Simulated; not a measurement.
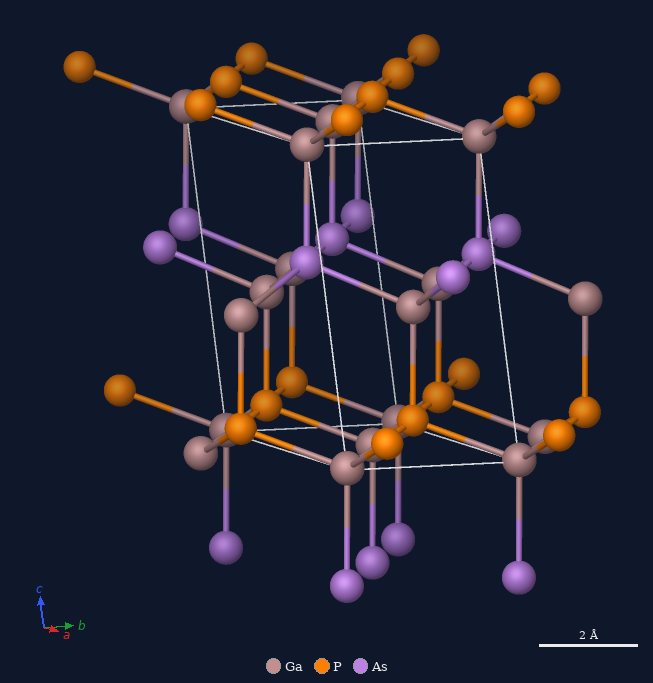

A ball-and-stick picture of a crystal structure, seen slightly off an axis. Atoms at the boundary of the conventional unit cell (the box) are drawn once for each face, edge or corner they touch. Atoms outside the box are added where they are bonded to one inside.

The composition is Ga2AsP.

To which atoms is each As bonded?

Each As has four Ga in a tetrahedral arrangement at about 2.4 Å.

Which atoms are bonded to P?

Each P has four Ga in a tetrahedral arrangement at about 2.3 Å.

What extended units do the bonds make?

The bonds build a three-dimensional framework.

It goes back to a structure listed in the Materials Project. The cell was then strained or its atoms displaced on purpose. The program was used for an electronic-structure calculation on it.

Run time: the HSE06 single point behind this (4 atoms in its input) took 2.1 min of wall time on 4 threads of AMD EPYC 9R45 (Zen 5), with a peak memory of 3.4 GiB. The host was shared, and the program was a development build.
